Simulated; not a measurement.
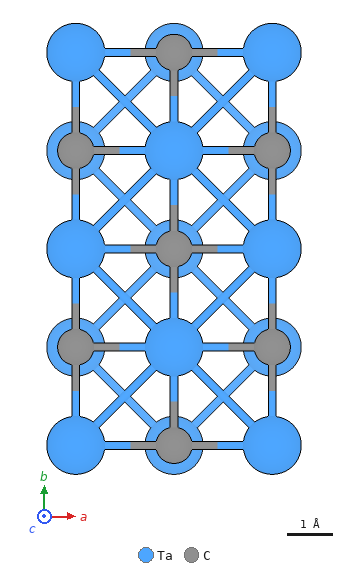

Starting structure of crystalline TaC (set up in Fm-3m). A ball-and-stick model of the conventional cell (4 times the calculation's cell), repeated 1 × 2 × 1 with one cell outlined, seen along the c axis. Lengths and directions refer to the drawn axes.

Case: relaxed at 15 GPa.

These are results of an electronic-structure code, DFT PBEsol, scalar-relativistic, plane waves, PAW, not measurements.

Input
```yaml
crystal:
  lattice:
    - [0.0, 2.2038229084, 2.2038229084]
    - [2.2038229084, 0.0, 2.2038229084]
    - [2.2038229084, 2.2038229084, 0.0]
  atoms:
    - { symbol: Ta, position: [0.0, 0.0, 0.0] }
    - { symbol: C, position: [0.5, 0.5, 0.5] }
basis:
  ecutwfc: 420
kpoints:
  mp_grid: { grid: [16, 16, 16] }
hamiltonian:
  xc: pbesol
scf:
  occupations: { method: fermi_dirac, width: 0.15 }
output:
  forces: true
  stress: true
  eigenvalues: true
relax:
  adjacent_minimum: "off"
  f_tol: 0.001
  max_steps: 60
  cell: { stress_tol: 0.02, p_target: 15.0 }
```

Command:
```bash
dft run input.yaml --threads 1 --pin off --max-ram 3072MiB --backend cpu --events-out ev --progress --plain --runs-dir out
```

Q: Where does the relaxation end?

A: After 4 accepted moves (6 points after the start) the energy has risen by 13.6 meV per atom. With the target pressure of 15 GPa, the enthalpy E + pV changes by −4.2 meV per atom. All forces vanish by symmetry, so only the cell relaxes. Pressure: 8.00 GPa at the start and 15.00 GPa at the end. The SCF was repeated twice at an unchanged geometry on a basis and grid sized afresh for the cell, which shifted the energy by 0.3 meV per atom at most. The atoms keep their places relative to the cell (all moves are under 0.005 Å). The volume changes by −1.8 %, with a = b = c 4.408 → 4.381 Å (−0.6 %). Some distances before and after: Ta1–Ta1 3.117 → 3.098 Å, Ta1–C2 2.204 → 2.191 Å. The space group stays Fm-3m (No. 225).

History of the run:

| step | E − E(0), meV/atom | pressure, GPa | volume, Å³/atom | note |
| --- | --- | --- | --- | --- |
| 0 | 0.00 | 8.00 | 10.704 |  |
| 1 | 26.19 | 19.88 | 10.392 |  |
| 2 | 12.83 | 14.87 | 10.518 |  |
| 3 | 13.12 | 15.00 | 10.515 |  |
| 4 | 13.47 | 14.95 | 10.515 | same geometry, new basis |
| 5 | 13.58 | 15.00 | 10.513 |  |
| 6 | 13.59 | 15.00 | 10.513 | same geometry, new basis |

Timing: the PBEsol cell relaxation behind this (2 atoms in its input) took 8.4 s (wall time) on one thread of AMD EPYC 9R45 (Zen 5), with a peak memory of 0.41 GiB. The host was shared, and the program was a development build.
